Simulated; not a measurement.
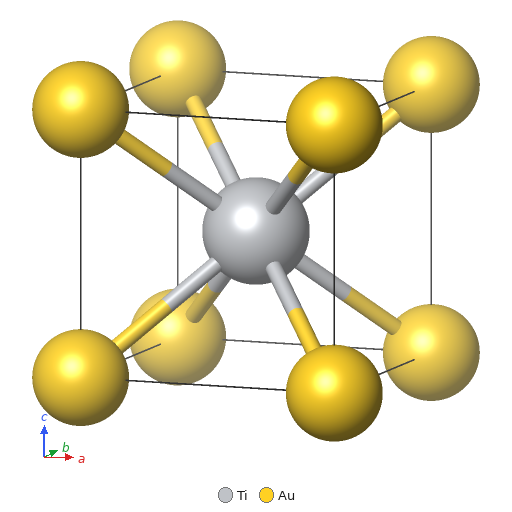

System: a slab cut from TiAu (slab content Ti₄Au₄), space group Pm-3m (No. 221). The picture shows the bulk cell.

Structure:
```yaml
crystal:
  lattice:
    - [3.21784, 0.00000, 0.00000]
    - [0.00000, 3.21784, 0.00000]
    - [0.00000, 0.00000, 3.21784]
  atoms:
    - { symbol: Ti, position: [0.50000, 0.50000, 0.50000] }
    - { symbol: Au, position: [0.00000, 0.00000, 0.00000] }
```

One of the inputs:
```
crystal:
  lattice:
    - [3.2178355171, 0.0, 0.0]
    - [0.0, 3.2178355171, 0.0]
    - [0.0, 0.0, 26.2624243097]
  atoms:
    - { symbol: Ti, position: [0.5, 0.5, 0.2855791191] }
    - { symbol: Au, position: [0.0, 0.0, 0.3468422279] }
    - { symbol: Ti, position: [0.5, 0.5, 0.4081053368] }
    - { symbol: Au, position: [0.0, 0.0, 0.4693684456] }
    - { symbol: Ti, position: [0.5, 0.5, 0.5306315544] }
    - { symbol: Au, position: [0.0, 0.0, 0.5918946632] }
    - { symbol: Ti, position: [0.5, 0.5, 0.6531577721] }
    - { symbol: Au, position: [0.0, 0.0, 0.7144208809] }
basis:
  ecutwfc: 420
kpoints:
  mp_grid: { grid: [11, 11, 1] }
hamiltonian:
  xc: pbesol
scf:
  occupations: { method: gaussian, width: 0.1 }
output:
  forces: true
  eigenvalues: true
relax:
  adjacent_minimum: "off"
  f_tol: 0.02
  max_steps: 60
efield:
  axis: 3
  dipole_correction: true
```

Computed with an electronic-structure code: spacing and rumpling of the atomic planes of a slab cut from the relaxed bulk cell along the Miller plane (conventional indices), bottom to top, after all atoms relax, plane waves with PAW datasets, Γ-centred k mesh. Level: PBEsol, no spin polarisation.

| setting | value |
| --- | --- |
| space group in which the indices count | 221 |
| Miller index h | 1 |
| Miller index k | 0 |
| Miller index l | 0 |
| top plane | Au |
| bottom plane | Ti |
| planes | 8 |
| surface cell | (1, 1) |
| slab thickness as cut | 11.26 Å |
| vacuum | 15 Å |
| surface area | 10.35 Å² |
| surface a | 3.218 Å |
| surface b | 3.218 Å |
| surface angle | 90 ° |
| slab atoms | 8 |
| wave cutoff | 420 eV |
| k mesh | 11×11×1 |
| occupations | Gaussian |
| smearing width | 0.1 eV |
| boundary | dipole corrected |

What does the calculation give for the spacing change of each pair of planes? The cases: 1–2; 2–3; 3–4; 4–5; 5–6; 6–7; 7–8.

The least value, −0.352 Å, is that of 1–2, and the largest, 0.144 Å, that of 2–3. In rising order: 1–2 (−0.352), 7–8 (−0.145), 5–6 (−0.092), 4–5 (−0.054), 3–4 (0.065), 6–7 (0.142), 2–3 (0.144), in Å. The spacing to next, in Å, is 1.257 for 1–2, 1.752 for 2–3, 1.674 for 3–4, 1.555 for 4–5, 1.517 for 5–6, 1.751 for 6–7 and 1.463 for 7–8. The content of the two planes is Ti and Au for 1–2, Au and Ti for 2–3, Ti and Au for 3–4, Au and Ti for 4–5, Ti and Au for 5–6, Au and Ti for 6–7 and Ti and Au for 7–8.

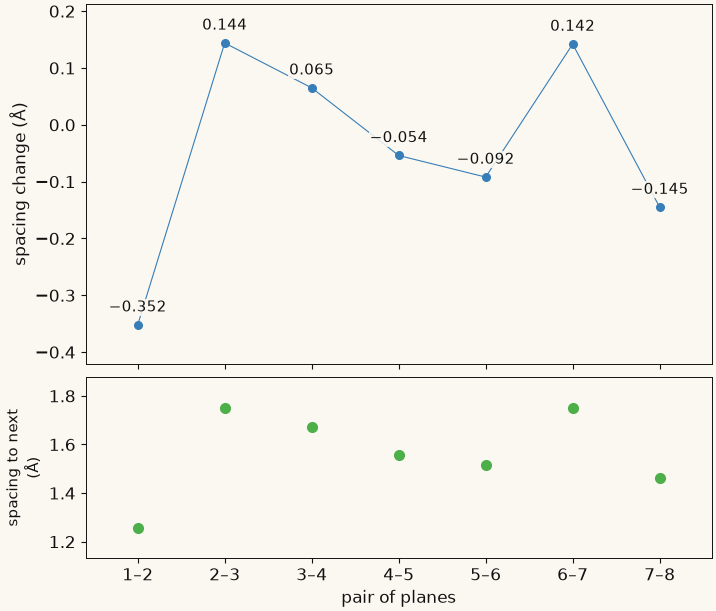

Keep in mind: no spin polarisation, a magnetic state may lie lower; the vacuum may be too thin.

Wall times: PBEsol single point (2 runs, 2 to 8 atoms), 1.6 to 38 s each on one thread (processor not recorded); PBEsol cell relaxation (2 atoms), 21 s on one thread of Arm Neoverse V2; PBEsol relaxation (8 atoms), 5.4 min on one thread (processor not recorded). Each time covers all that its run computed. Some hosts were shared with other jobs. The program was a development build.
